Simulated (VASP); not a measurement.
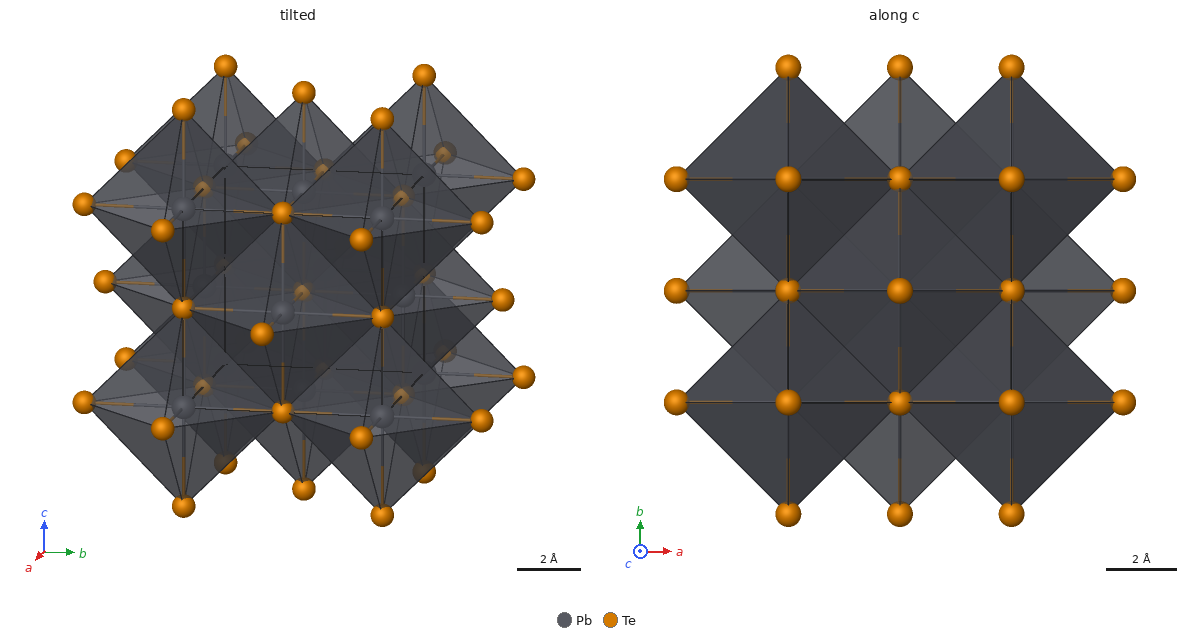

TePb, rock salt (NaCl type), space group Fm-3m (No. 225), a = 6.462 Å, b = 6.462 Å, c = 6.462 Å, α = 90.00°, β = 90.00°, γ = 90.00°. We look at a polyhedral model of the crystal slightly off an axis and along the c axis. The frame is the conventional unit cell; atoms at its boundary are shown with their periodic copies. A few atoms beyond the faces are included. This one geometry was run with nine functionals. The cell is a structure as deposited in the Crystallography Open Database.

Alike in all runs: VASP 6.6.1; cutoff 520 eV; k mesh 7 × 7 × 7 on the run's cell of 2 atoms; occupations fermi-dirac, width 0.05 eV; no spin polarisation; no spin-orbit coupling. LDA runs use LDA potentials, the others PBE ones. One further level without a band path is left out.

| level | pressure (GPa) | gap (eV) |
| --- | --- | --- |
| SCAN | 0.6 | 0.85 |
| PW91 | 2.1 | 0.72 |
| rSCAN | 1.7 | 0.99 |
| revTPSS | 0.8 | 0.78 |
| LDA | -1.6 | 0.64 |
| MS2 | -0.2 | 0.74 |
| BLYP | ? | ? |
| TPSS | 1.7 | 0.79 |
| LAK | 5.1 | 1.20 |

> What does BLYP give?

Pressure 5.5 GPa; gap 0.82 eV. That is the highest pressure of all.

> Order the levels by the equilibrium volume that these pressures point to, smallest first.

LDA (-1.6 GPa), MS2 (-0.2 GPa), SCAN (0.6 GPa), revTPSS (0.8 GPa), TPSS and rSCAN (1.7 GPa), PW91 (2.1 GPa), LAK (5.1 GPa), BLYP (5.5 GPa). A higher pressure at one volume points to a larger equilibrium volume, as long as the bulk moduli are alike; rows a few tenths of a GPa apart can't be told apart.

Gaps are the least found on the k-mesh or band path.

Caveat: the mesh misses the band edges, which the band path finds closer together; rows whose functional differs from that of their potentials carry a shift in pressure and volume, which can reorder them; spin-orbit coupling is left out, which shifts the gaps of compounds of heavy elements.

Time and hardware: 9 timed runs behind this (inputs of 2 atoms) took 37 s to 4.9 min of wall time each (median 4.2 min), on one MPI rank of various AMD EPYC and Intel Xeon processors. For example: PW91 band structure, 37 s; LDA band structure, 1.7 min; rSCAN band structure, 4 min; LAK band structure, 4.3 min; MS2 band structure, 4.4 min; TPSS band structure, 4.9 min. Launch command: `mpirun -np 1 vasp_std > vasp.out`. The times give a sense of scale, and aren't a controlled comparison. The hosts were shared with other jobs, which can slow a run.
